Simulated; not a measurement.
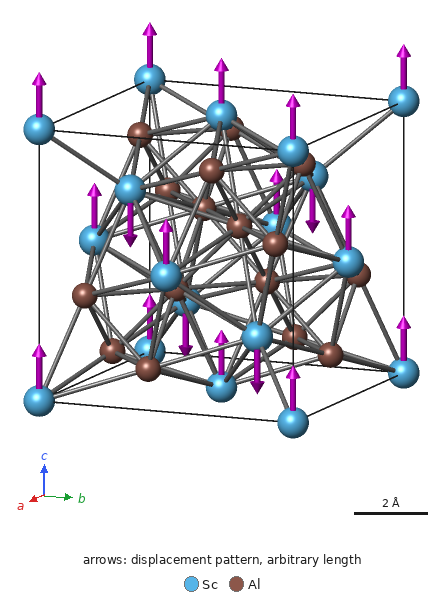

Lattice vibrations of crystalline ScAl2, space group Fd-3m (No. 227), at the zone centre. The optical levels lie at 158 (×3), 190 (×3), 198 (×3), 259 (×2), 342 (×3), 458 cm⁻¹. One mode is drawn. The purple arrows give the relative displacements of the atoms. A ball-and-stick model of the conventional cell (4 times the calculation's cell), seen slightly off an axis. Lengths and directions refer to the drawn axes.

All numbers below come from DFT PBE, scalar-relativistic, plane waves, PAW. (plane-wave cutoff 420 eV; k-point mesh 10 × 10 × 10; occupations fermi dirac; smearing width 0.15 eV; no spin polarisation)

The frequencies depend somewhat on the k-mesh and the smearing.

Q: To which level does it belong?

A: The level at 190 cm⁻¹. This is the T₂g mode (triply degenerate; one member of the set is drawn), optical level 2 of 6, counted from below, Raman-active by symmetry. The Al atoms stay at rest; all motion is along c; atoms of one kind move against one another, with no net shift of their sublattice.

The PBE phonon run behind this took 13 min (wall time) on one thread of Intel Xeon 6975P-C (Granite Rapids), with a peak memory of 2.2 GiB. The command was `dft run input.yaml --threads 1 --pin off --max-ram 2560MiB --backend cpu --events-out ev --progress --plain --runs-dir out`. The host was shared with other jobs. The program was a development build.
